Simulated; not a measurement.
**VN: single-point calculation**

System: VN (4 atoms in the cell).
Method: DFT r2SCAN+U+J, non-collinear, scalar-relativistic, plane waves, PAW, U = 2.5 eV, J = 0.5 eV on V atom 1 d; U = 2.5 eV, J = 0.5 eV on V atom 3 d.

The structure derives from an entry of the Crystallography Open Database. The run did not end well. It belongs to a series of runs on one base structure; here: canted directions free.

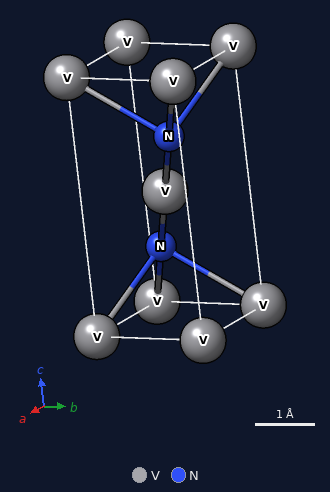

The input geometry (ball-and-stick view of the reduced cell, seen slightly off an axis). An atom can appear more than once, as a periodic image.

## The input
```yaml
crystal:
  lattice:
    - [0.0, 2.06400093, 2.06400093]
    - [2.06400093, 0.0, 2.06400093]
    - [4.12800186, 4.12800186, 0.0]
  atoms:
    - { symbol: V, position: [0.0, 0.0, 0.0], spin: 2.0, spin_axis: [0.0, 0.0, 1.0] }
    - { symbol: "N", position: [0.5, 0.5, 0.25] }
    - { symbol: V, position: [0.0, 0.0, 0.5], spin: 2.0, spin_axis: [0.866025, 0.0, 0.5] }
    - { symbol: "N", position: [0.5, 0.5, 0.75] }
basis:
  ecutwfc: 500
  ecutrho_ratio: 4
kpoints:
  mp_grid: { grid: [8, 8, 8] }
hamiltonian:
  xc: r2scan
  hubbard:
    sites:
      - { site: 0, l: d, u: 2.5, j: 0.5, starting_ns: [{ occupation_matrix: s0 }] }
      - { site: 2, l: d, u: 2.5, j: 0.5, starting_ns: [{ occupation_matrix: s2 }] }
    occupation_matrices:
      s0:
        spinor_matrix:
          - [[0.05962, 0.0], [-0.00051, 0.0], [-0.00071, 0.0], [0.0, 0.0], [0.18992, 0.0], [0.0, 0.0], [0.0, 0.0], [0.0, 0.0], [0.0, 0.0], [0.0, 0.0]]
          - [[-0.00051, 0.0], [0.49502, 0.0], [0.475, 0.0], [0.0, 0.0], [0.00059, 0.0], [0.0, 0.0], [0.0, 0.0], [0.0, 0.0], [0.0, 0.0], [0.0, 0.0]]
          - [[-0.00071, 0.0], [0.475, 0.0], [0.49498, 0.0], [0.0, 0.0], [-0.00034, 0.0], [0.0, 0.0], [0.0, 0.0], [0.0, 0.0], [0.0, 0.0], [0.0, 0.0]]
          - [[0.0, 0.0], [0.0, 0.0], [0.0, 0.0], [0.02, 0.0], [0.0, 0.0], [0.0, 0.0], [0.0, 0.0], [0.0, 0.0], [0.0, 0.0], [0.0, 0.0]]
          - [[0.18992, 0.0], [0.00059, 0.0], [-0.00034, 0.0], [0.0, 0.0], [0.93038, 0.0], [0.0, 0.0], [0.0, 0.0], [0.0, 0.0], [0.0, 0.0], [0.0, 0.0]]
          - [[0.0, 0.0], [0.0, 0.0], [0.0, 0.0], [0.0, 0.0], [0.0, 0.0], [0.02, 0.0], [0.0, 0.0], [0.0, 0.0], [0.0, 0.0], [0.0, 0.0]]
          - [[0.0, 0.0], [0.0, 0.0], [0.0, 0.0], [0.0, 0.0], [0.0, 0.0], [0.0, 0.0], [0.02, 0.0], [0.0, 0.0], [0.0, 0.0], [0.0, 0.0]]
          - [[0.0, 0.0], [0.0, 0.0], [0.0, 0.0], [0.0, 0.0], [0.0, 0.0], [0.0, 0.0], [0.0, 0.0], [0.02, 0.0], [0.0, 0.0], [0.0, 0.0]]
          - [[0.0, 0.0], [0.0, 0.0], [0.0, 0.0], [0.0, 0.0], [0.0, 0.0], [0.0, 0.0], [0.0, 0.0], [0.0, 0.0], [0.02, 0.0], [0.0, 0.0]]
          - [[0.0, 0.0], [0.0, 0.0], [0.0, 0.0], [0.0, 0.0], [0.0, 0.0], [0.0, 0.0], [0.0, 0.0], [0.0, 0.0], [0.0, 0.0], [0.02, 0.0]]
      s2:
        spinor_matrix:
          - [[0.04972, 0.0], [-0.00039, 0.0], [-0.00053, 0.0], [0.0, 0.0], [0.14244, 0.0], [0.01716, 0.0], [-0.00022, 0.0], [-0.00031, 0.0], [0.0, 0.0], [0.08224, 0.0]]
          - [[-0.00039, 0.0], [0.37626, 0.0], [0.35625, 0.0], [0.0, 0.0], [0.00044, 0.0], [-0.00022, 0.0], [0.20569, 0.0], [0.20568, 0.0], [0.0, 0.0], [0.00026, 0.0]]
          - [[-0.00053, 0.0], [0.35625, 0.0], [0.37623, 0.0], [0.0, 0.0], [-0.00025, 0.0], [-0.00031, 0.0], [0.20568, 0.0], [0.20567, 0.0], [0.0, 0.0], [-0.00015, 0.0]]
          - [[0.0, 0.0], [0.0, 0.0], [0.0, 0.0], [0.02, 0.0], [0.0, 0.0], [0.0, 0.0], [0.0, 0.0], [0.0, 0.0], [0.0, 0.0], [0.0, 0.0]]
          - [[0.14244, 0.0], [0.00044, 0.0], [-0.00025, 0.0], [0.0, 0.0], [0.70278, 0.0], [0.08224, 0.0], [0.00026, 0.0], [-0.00015, 0.0], [0.0, 0.0], [0.39421, 0.0]]
          - [[0.01716, 0.0], [-0.00022, 0.0], [-0.00031, 0.0], [0.0, 0.0], [0.08224, 0.0], [0.02991, 0.0], [-0.00013, 0.0], [-0.00018, 0.0], [0.0, 0.0], [0.04748, 0.0]]
          - [[-0.00022, 0.0], [0.20569, 0.0], [0.20568, 0.0], [0.0, 0.0], [0.00026, 0.0], [-0.00013, 0.0], [0.13875, 0.0], [0.11875, 0.0], [0.0, 0.0], [0.00015, 0.0]]
          - [[-0.00031, 0.0], [0.20568, 0.0], [0.20567, 0.0], [0.0, 0.0], [-0.00015, 0.0], [-0.00018, 0.0], [0.11875, 0.0], [0.13874, 0.0], [0.0, 0.0], [-8.0e-05, 0.0]]
          - [[0.0, 0.0], [0.0, 0.0], [0.0, 0.0], [0.0, 0.0], [0.0, 0.0], [0.0, 0.0], [0.0, 0.0], [0.0, 0.0], [0.02, 0.0], [0.0, 0.0]]
          - [[0.08224, 0.0], [0.00026, 0.0], [-0.00015, 0.0], [0.0, 0.0], [0.39421, 0.0], [0.04748, 0.0], [0.00015, 0.0], [-8.0e-05, 0.0], [0.0, 0.0], [0.24759, 0.0]]
    ns_hold: { iters: 8 }
scf:
  occupations: { method: gaussian, width: 0.05 }
  lower_state_search: "off"
  max_iter: 150
output:
  forces: true
  stress: true
  eigenvalues: true
  populations: true
  hubbard: { sites: [{ site: 0, l: d }, { site: 2, l: d }] }
  write_density: true
  write_potential: true
  elf: true
  volumetric_format: npy
magnetization:
  noncollinear: true
  spin_orbit: false
```

Run on 4 threads of Arm Neoverse V2, 24 GiB of memory available, shared host.

Launched with:
```bash
dft run input.yaml --threads 4 --pin off --max-ram 6144MiB --backend cpu --events-out ev --progress --plain --runs-dir out
```

## What the program printed
```
V: projections on atomic orbitals take those of the free atom [Ne] 3s2 3p6 3d3 4s2, of charge +0.00 (hamiltonian.pseudopotentials.projection_atoms); the dataset's partial waves leave at most 5.8e-7 of an orbital's norm unspanned inside its sphere
N: projections on atomic orbitals take those of the free atom [He] 2s2 2p3, of charge +0.00 (hamiltonian.pseudopotentials.projection_atoms); the dataset's partial waves leave at most 9.3e-9 of an orbital's norm unspanned inside its sphere
Engine: dft, aarch64-unknown-linux-gnu
Pseudopotentials: kind: paw
Pseudopotential: V, paw, valence charge 13, recommended cutoff 500 eV (meta_gga), V.paw
Pseudopotential: N, paw, valence charge 5, recommended cutoff 500 eV (meta_gga), N.paw
Functional definition: r2SCAN
  parameter k0 = 0.174
  parameter k1 = 0.065
  parameter a1 = 4.9479
  exchange = r2scan_x(k0 = k0, k1 = k1, a1 = a1)
  correlation = r2scan_c
Crystal: 4 atoms, lattice volume = 35.171 Å³
Basis set: ecut = 500 eV, 893 PW (Γ), exchange–correlation on 96×96×180 points (64 copies of the dense FFT grid, shifted against one another)
Bands: 44, of which v1, the nominal top of the filled ones, is band 36 counted from 1 (35 counted from 0)
Symmetry: 2 space group operations
Magnetic group: BNS 2.4 (UNI 4), of the structure as read, at distance tolerance 3.3e-5 Å
k-points: 260 of 512
Non-local potential: V, projectors of the file, l = 0: 3, l = 1: 2, l = 2: 3, l = 3: 1
Non-local potential: N, projectors of the file, l = 0: 2, l = 1: 2, l = 2: 1
PAW form: soft (Blöchl's): semilocal exchange-correlation on the pseudo side does not see the compensation charge
PAW frozen core: V, regenerated for the run's functional (the file was generated under x = pbe(κ = 0.804, μ = 0.2195149727645171), c = pbe(β = 0.06672455060314922))
PAW frozen core: N, regenerated for the run's functional (the file was generated under x = pbe(κ = 0.804, μ = 0.2195149727645171), c = pbe(β = 0.06672455060314922))
PAW one-centre angular grid: V, 590 points (default); XC on 160 Gauss nodes
PAW one-centre angular grid: N, 302 points (default); XC on 160 Gauss nodes
Initial density: superposition of atomic densities (chi_scale 0.1, normalization cell, long waves kept (reshape's long-wave potential 0.00 eV rms))
Starting moments: Σ|m| = 4 μB on 2 of 4 sites
Initial wavefunctions: pseudopotential atomic-orbital guess
Functional: x = r2scan, c = r2scan; τ floored in thin density (d = 2e-4 eV/Å³)
SCF iter   1: F=—  HF=-6602.887246 eV  |F-HF|=—  |Δ(HF+E_count)|=         —  Δρ=1.08e-1  dr2=3.71e0  dr2_τ=2.34e-1  dr2_m=6.18e-1  ethr=3.10e-3  |M|=2.95e0 ∫|m|=3.56e0 μB  |m|>n=0.0e0 m-floor=0.0e0 τ_xc=9.7e-2 mc-row=0.0e0  β_m=1.00  ⟨swp⟩=4.8  Hψ=38703  notcnv=0  defer=10
preconditioner: auto → Kerker (q_TF=auto, 2.739 Å⁻¹)  [metal: Δε(μ)=0.001 eV  Ē_g=9.544 eV  σ=0.050 eV  W_gap=0.01  n_scr=16 (ndim 8)  ℏωp=28.0 eV  f_vac=0.000  D(μ)=2.50/eV (n_scr^D=28)]
spin=Noncollinear: Kerker preconditioning applied to the charge; magnetization (m_x, m_y, m_z) channels mix plain (no charge-response kernel on spin).
SCF iter   2: F=—  HF=-6603.891475 eV  |F-HF|=—  |Δ(HF+E_count)|=    1.00e0  Δρ=6.83e-2  dr2=1.13e0  dr2_τ=1.62e-2  dr2_m=1.17e-1  ethr=3.10e-3  |M|=3.17e0 ∫|m|=3.70e0 μB  |m|>n=0.0e0 m-floor=0.0e0 τ_xc=5.9e-1 mc-row=0.0e0  β_m=1.00  ⟨swp⟩=2.5  Hψ=23867  notcnv=0  defer=762  κ⁻¹=1.0e0(r=1)
SCF iter   3: F=—  HF=-6604.072859 eV  |F-HF|=—  |Δ(HF+E_count)|=   1.81e-1  Δρ=3.69e-2  dr2=1.86e-1  dr2_τ=1.23e-2  dr2_m=4.39e-2  ethr=3.10e-3  |M|=3.22e0 ∫|m|=3.76e0 μB  |m|>n=0.0e0 m-floor=0.0e0 τ_xc=5.1e-1 mc-row=0.0e0  β_m=1.00  ⟨swp⟩=2.1  Hψ=18800  notcnv=0  defer=769  κ⁻¹=1.4e-2(r=2)
SCF iter   4: F=—  HF=-6604.283619 eV  |F-HF|=—  |Δ(HF+E_count)|=   2.11e-1  Δρ=1.49e-2  dr2=5.68e-2  dr2_τ=1.07e-3  dr2_m=2.46e-2  ethr=5.17e-4  |M|=3.23e0 ∫|m|=3.76e0 μB  |m|>n=0.0e0 m-floor=0.0e0 τ_xc=3.9e-1 mc-row=0.0e0  β_m=1.00  ⟨swp⟩=2.1  Hψ=20065  notcnv=0  defer=771  κ⁻¹=3.7e-4(r=3)
SCF iter   5: F=—  HF=-6604.384913 eV  |F-HF|=—  |Δ(HF+E_count)|=   1.01e-1  Δρ=1.11e-2  dr2=2.21e-2  dr2_τ=1.19e-3  dr2_m=1.33e-2  ethr=1.58e-4  |M|=3.22e0 ∫|m|=3.76e0 μB  |m|>n=0.0e0 m-floor=0.0e0 τ_xc=3.2e-1 mc-row=0.0e0  β_m=1.20  ⟨swp⟩=2.3  Hψ=17790  notcnv=0  defer=771
Mixer restart at iter 5: flushing history
spin-set hold released at iteration 5 (site moments contracting): the magnetisation degrees of freedom join the quasi-Newton model from the next iteration; the mixer history was flushed
SCF iter   6: F=—  HF=-6604.439106 eV  |F-HF|=—  |Δ(HF+E_count)|=   5.42e-2  Δρ=8.93e-3  dr2=5.68e-3  dr2_τ=3.81e-4  dr2_m=8.69e-3  ethr=6.15e-5  |M|=3.22e0 ∫|m|=3.77e0 μB  |m|>n=0.0e0 m-floor=0.0e0 τ_xc=2.6e-1 mc-row=0.0e0  β_m=1.20  ⟨swp⟩=2.5  Hψ=20056  notcnv=0  defer=782  κ⁻¹=1.0e0(r=1)
SCF iter   7: F=—  HF=-6604.488845 eV  |F-HF|=—  |Δ(HF+E_count)|=   4.97e-2  Δρ=6.12e-3  dr2=8.41e-4  dr2_τ=1.02e-4  dr2_m=4.07e-3  ethr=1.58e-5  |M|=3.20e0 ∫|m|=3.77e0 μB  |m|>n=0.0e0 m-floor=0.0e0 τ_xc=1.9e-1 mc-row=0.0e0  β_m=1.20  ⟨swp⟩=2.1  Hψ=21379  notcnv=0  defer=781  κ⁻¹=8.7e-2(r=2)
SCF iter   8: F=—  HF=-6604.507017 eV  |F-HF|=—  |Δ(HF+E_count)|=   1.82e-2  Δρ=4.41e-3  dr2=2.18e-4  dr2_τ=4.88e-5  dr2_m=2.11e-3  ethr=2.33e-6  |M|=3.18e0 ∫|m|=3.77e0 μB  |m|>n=0.0e0 m-floor=0.0e0 τ_xc=1.6e-1 mc-row=0.0e0  β_m=1.20  ⟨swp⟩=2.9  Hψ=22297  notcnv=0  defer=778  κ⁻¹=2.3e-2(r=3)
SCF iter   9: F=—  HF=-6604.512449 eV  |F-HF|=—  |Δ(HF+E_count)|=   5.43e-3  Δρ=3.25e-3  dr2=1.76e-5  dr2_τ=3.12e-5  dr2_m=1.15e-3  ethr=6.06e-7  |M|=3.15e0 ∫|m|=3.77e0 μB  |m|>n=0.0e0 m-floor=0.0e0 τ_xc=1.5e-1 mc-row=0.0e0  β_m=1.20  ⟨swp⟩=3.0  Hψ=25118  notcnv=0  defer=769  κ⁻¹=5.2e-4(r=4)
Mixer restart at iter 9: flushing history
SCF iter  10: F=-6605.100503 eV  HF=-6604.512591 eV  |F-HF|=5.88e-1  |Δ(HF+E_count)|=         —  Δρ=3.25e-3  dr2=1.78e-5  dr2_τ=3.11e-5  dr2_m=1.15e-3  ethr=4.90e-8  |M|=3.15e0 ∫|m|=3.77e0 μB  |m|>n=0.0e0 m-floor=0.0e0 τ_xc=1.5e-1 mc-row=0.0e0  β_m=1.20  ⟨swp⟩=1.1  Hψ=11440  notcnv=0  defer=765
SCF iter  11: F=-6605.122687 eV  HF=-6604.817161 eV  |F-HF|=3.06e-1  |Δ(HF+E_count)|=   3.05e-1  Δρ=4.50e-3  dr2=7.73e-3  dr2_τ=1.96e-4  dr2_m=2.19e-3  ethr=4.90e-8  |M|=3.12e0 ∫|m|=3.76e0 μB  |m|>n=0.0e0 m-floor=0.0e0 τ_xc=1.6e-1 mc-row=0.0e0  β_m=1.20  ⟨swp⟩=4.0  Hψ=28756  notcnv=0  defer=765  κ⁻¹=1.0e0(r=1)
```

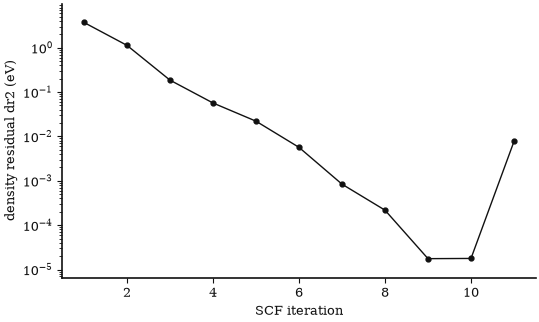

Convergence of the self-consistent field: density residual dr2 against the SCF iteration. The run ended after 11 iterations.

## What the run reported

- outcome: stopped at the time limit
- space group (tolerance 0.01 Å): Fm-3m (225)
- wall time: 3.5 min (CPU time 14 min)
- peak memory: 1.2 GiB

## Diagnosis

The run was cut off by its time limit, so the output is incomplete.
